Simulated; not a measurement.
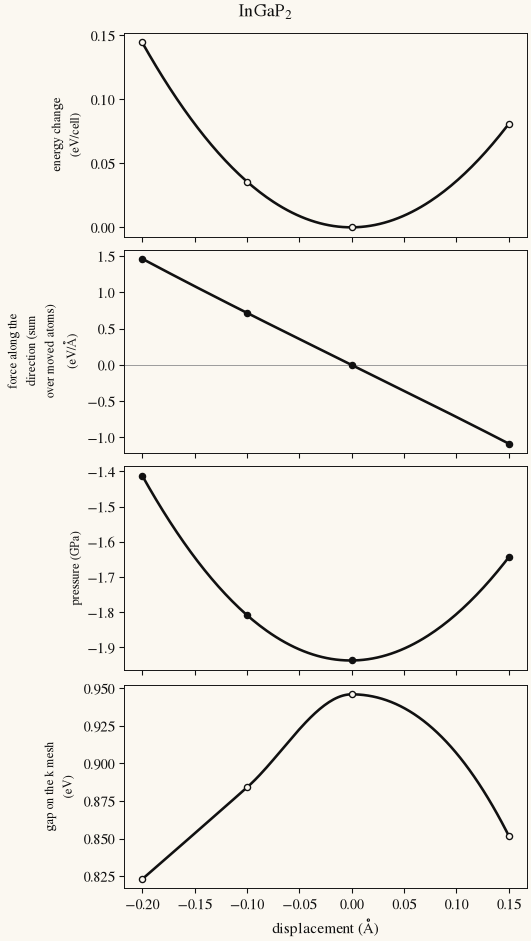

The picture above shows the energy change, force along the direction (sum over moved atoms), pressure and gap on the k mesh against displacement for InGaP₂, space group R3m (No. 160).

The given structure:
```xyz
4
Lattice="2.0274 1.1705 6.6343 -2.0274 1.1705 6.6343 0.0000 -2.3410 6.6343" Properties=species:S:1:pos:R:3 pbc="T T T"
In    0.0000    0.0000    9.9564
Ga    0.0000    0.0000    0.0044
P     0.0000    0.0000    2.3799
P     0.0000    0.0000   12.5381
```

Computed with an electronic-structure code: one atom of a crystal moved along a line, all else fixed, by plane-wave density functional theory with PAW datasets, free energies less that of the undisturbed cell, pressure positive in compression; scalar-relativistic. Level: r2SCAN, no spin polarisation.

```tsv
setting	value
wave cutoff	500 eV
k mesh	12×12×12
occupations	Gaussian
smearing width	0.05 eV
k shift	(0, 0, 0) (mesh steps)
start	as given
moved atom	2
direction	(1, 0, 0) (Cartesian unit vector)
```

### Is the given structure stable along this path?

Yes: the energy rises on both sides of the starting structure, which is therefore a minimum along this path.

### Read off the course of the force along the direction (sum over moved atoms).

It falls from 1.46 eV/Å at displacement −0.20 Å to −1.09 eV/Å at 0.15 Å, and changes sign near 0.00 Å.

### How does the pressure vary with displacement?

It goes from −1.412 GPa at displacement −0.20 Å to −1.644 GPa at 0.15 Å, not monotonically, with a low of −1.937 GPa at 0.00 Å.

Note: reference crystal is not relaxed.

Timing: 4 of the runs behind this (r2SCAN single point; inputs of 4 atoms) needed 95 s to 6.8 min of wall time each, on 1 to 2 threads of Arm Neoverse V2 or Intel Xeon at 2.5 GHz (Skylake/Cascade Lake). Launch command of the longest: `dft run input.yaml --threads 2 --pin off --max-ram 5120MiB --backend cpu --events-out ev --progress --plain --runs-dir out`. The hosts were shared, so the times are rough. The program was a development build.
